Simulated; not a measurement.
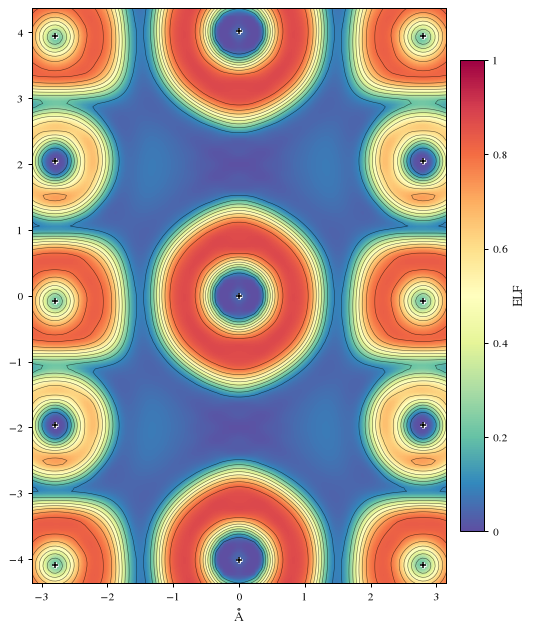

The ELF on a plane through atoms (crosses mark nuclei in the plane).

These are results of Kohn-Sham DFT of a periodic cell, PBE, built-in PAW, not measurements.

Candidates:
A. BaTiO₃, a = 5.60 Å, b = 5.71 Å, c = 4.02 Å, α = 90.00°, β = 90.00°, γ = 90.00°. Space group Cmm2; not relaxed (largest force 0.3 eV/Å); computed pressure about 2 GPa in this cell.
B. Nb₃Au, a = 5.21 Å, b = 5.21 Å, c = 5.21 Å, α = 90.00°, β = 90.00°, γ = 90.00°. Space group Pm-3n; computed pressure about 3 GPa in this cell.
C. CuO, a = 3.29 Å, b = 3.29 Å, c = 4.75 Å, α = 90.00°, β = 90.00°, γ = 90.00°. Space group I-4m2; a generated structure, not necessarily the stable one; built by placing these elements on a known structure type; computed pressure about −11 GPa in this cell.

> Which system is this?

Candidate A: BaTiO₃ on the (010) plane of the conventional cell, which holds Ba, Ti and O. Ti–O (1.89 Å): the ELF peaks at about 0.80 in the valence shell of O, 0.6 Å from its nucleus, and is about 0.25 at the midpoint (no localised pair shows between them). Ba–O (2.80 Å): the ELF is about 0.15 at the midpoint: a closed-shell, largely ionic contact.

Wall time of the runs: PBE band structure (2 atoms), 3.9 s on 2 threads; PBE single point (2 runs, 5 to 8 atoms), 4 s each on 2 to 4 threads. They ran on Arm Neoverse N1 or Arm Neoverse V1. This isn't a like-for-like benchmark. The hosts were shared, so the times are rough. The program was a development build.
